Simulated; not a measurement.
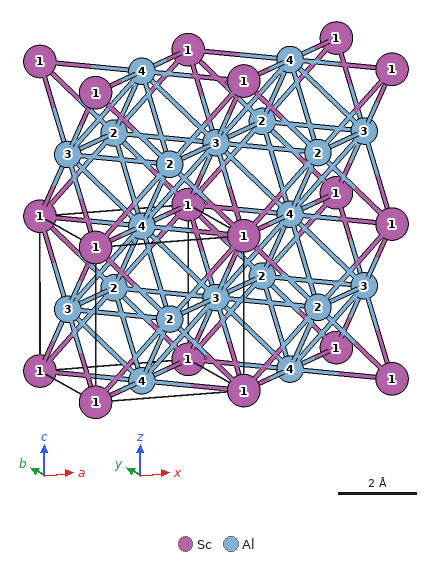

A crystal of ScAl3 (Pm-3m): the cell is strained equally along x and y and separately along z, with the atoms kept at their fractional coordinates. x, y and z are the Cartesian axes of the input. The picture shows the reference cell. The picture is a ball-and-stick view of the cell of the calculation, repeated 2 × 1 × 2 with one cell outlined, seen slightly off an axis.

Method: DFT PBEsol, scalar-relativistic, plane waves, PAW. (plane-wave cutoff 420 eV; k-point mesh 12 × 12 × 12; occupations gaussian; smearing width 0.15 eV; no spin polarisation). Energies (free energies at the smearing named) are counted from the relaxed crystal.

```xyz
4
Lattice="4.0713 0.0000 0.0000 0.0000 4.0713 0.0000 0.0000 0.0000 4.0713" Properties=species:S:1:pos:R:3 pbc="T T T"
Sc    0.0000    0.0000    0.0000
Al    2.0356    0.0000    2.0356
Al    0.0000    2.0356    2.0356
Al    2.0356    2.0356    0.0000
```

Give the energy at each point on a grid with rows −0.080, −0.040, 0.000, 0.040, 0.080 and columns −0.080, −0.040, 0.000, 0.040, 0.080 (strain along x and y; strain along z).

Answer. Rows: strain along x and y; columns: strain along z; values in meV/atom.

```
        −0.080  −0.040  0.000  0.040  0.080
−0.080     359     253    197    182    195
−0.040     159      79     44     46     74
 0.000      73      17      0     15     55
 0.040      70      36     35     61    109
 0.080     121     111    125    161    216
```

In pairs of (strain along x and y; strain along z): the lowest computed point lies at (0.000, 0.000) (0 meV/atom), the highest at (−0.080, −0.080) (359 meV/atom). The valley is tilted: raising the in-plane strain is made harder by raising the strain along z. Over the ranges scanned the energy rises more along the first axis, the in-plane strain. The pressure runs from −12.9 GPa at (0.080, 0.080) to 37.8 GPa at (−0.080, −0.080).

Timing: 25 of the runs behind this (PBEsol single point; inputs of 4 atoms) needed 2 to 7.6 s of wall time each (median 5.2 s), on 1 to 2 threads of Arm Neoverse V2. Launch command of the longest: `dft run input.yaml --threads 2 --pin off --max-ram 5120MiB --backend cpu --events-out ev --progress --plain --runs-dir out`. The hosts were shared, and the program was a development build.
